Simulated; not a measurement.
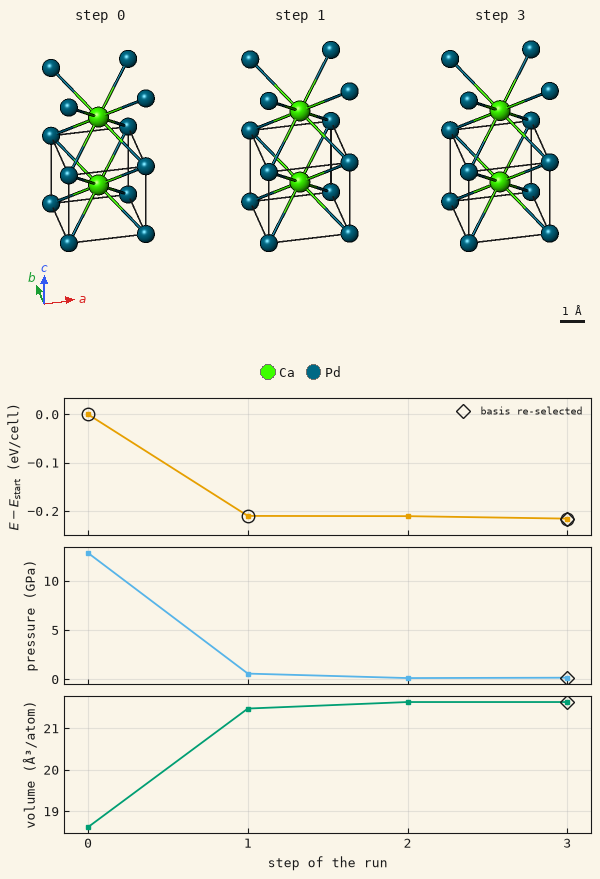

Frames of a relaxation of solid CaPd (a generated structure, set up in Pm-3m) (coarse preliminary run), marked on the history of the run. Style: ball-and-stick. Shown: the cell of the calculation, repeated 1 × 1 × 2 with one cell outlined, from a free direction.

Case: Sc → Ca on all its sites, cell and atoms relaxed.

Level of theory: DFT r2SCAN, scalar-relativistic, plane waves, PAW. Set-up: plane-wave cutoff 500 eV; k-point mesh 6 × 6 × 6; occupations gaussian; smearing width 0.1 eV; no spin polarisation; cell and atoms relaxed; force threshold 0.05 eV/Å; at most 60 steps.

### What happens along the run?

The energy falls by 0.215 eV per cell of the calculation in 2 accepted moves (3 points after the start). All forces vanish by symmetry, so only the cell relaxes. The pressure goes from 12.85 to 0.16 GPa. At 1 point the geometry stayed and the basis and grid were re-selected for the new cell (energy shift of 5.1 meV per cell of the calculation at most each time). The atoms keep their places relative to the cell (all moves are under 0.005 Å). The volume changes by +16.2 %, with a = b = c 3.339 → 3.511 Å (+5.1 %). Some distances before and after: Ca–Ca 3.339 → 3.511 Å, Ca–Pd 2.892 → 3.040 Å. The space group stays Pm-3m (No. 221). Energy changes below include the shifts from bases selected anew. From step 0 to 1: volume +15.3 %, energy −0.210 eV per cell of the calculation. From step 1 to 3: volume +0.7 %, energy −5.6 meV per cell of the calculation.

```
step  E − E(0), meV/atom  pressure, GPa  volume, Å³/atom                      note
   0                0.00          12.85           18.621                          
   1             -104.92           0.58           21.480                          
   2             -105.16           0.13           21.637                          
   3             -107.73           0.16           21.637  same geometry, new basis
```

Time and hardware: the r2SCAN cell relaxation behind this (2 atoms in its input) took 12 s on one thread of Arm Neoverse V1, with a peak memory of 0.38 GiB. Command: `dft run input.yaml --threads 1 --pin off --max-ram 2560MiB --backend cpu --events-out ev --progress --plain --runs-dir out`. The host was shared, and the program was a development build.
